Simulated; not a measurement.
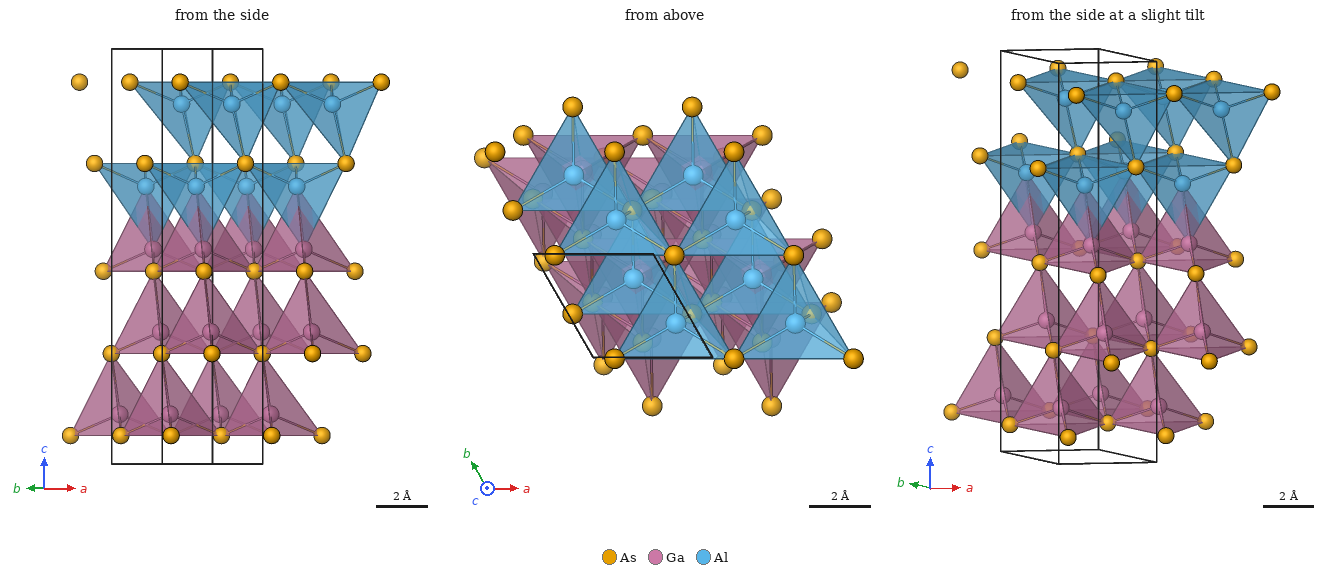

A polyhedral picture of a periodic stack of two materials, seen from the side, from above and from the side at a slight tilt; the box is the simulation cell in a reduced setting, and 2×2 cells are drawn in the plane (a layer on the cell's face shows at both ends).

Q: Name the layers and the planes on which they meet.

A: GaAs (1 1 1) (F-43m, 6 atoms) and AlAs (1 1 1) (F-43m, 4 atoms).

Q: Give the in-plane cell and the period of the stack.

A: The in-plane vectors are 3.96 and 3.96 Å long, those of GaAs, to which AlAs is strained; the stack repeats after 16.3 Å.

The atoms and the stacking vector were relaxed with the program, DFT LDA, scalar-relativistic, plane waves, PAW, the in-plane cell held. The two parents, named as they started, are listed structures, not always the stable forms, and thin layers can change their stacking on relaxation.

The LDA cell relaxation behind this (10 atoms in its input) took 16 min on 4 threads of Arm Neoverse V2, with a peak memory of 1.3 GiB. The host was shared, and the program was a development build.
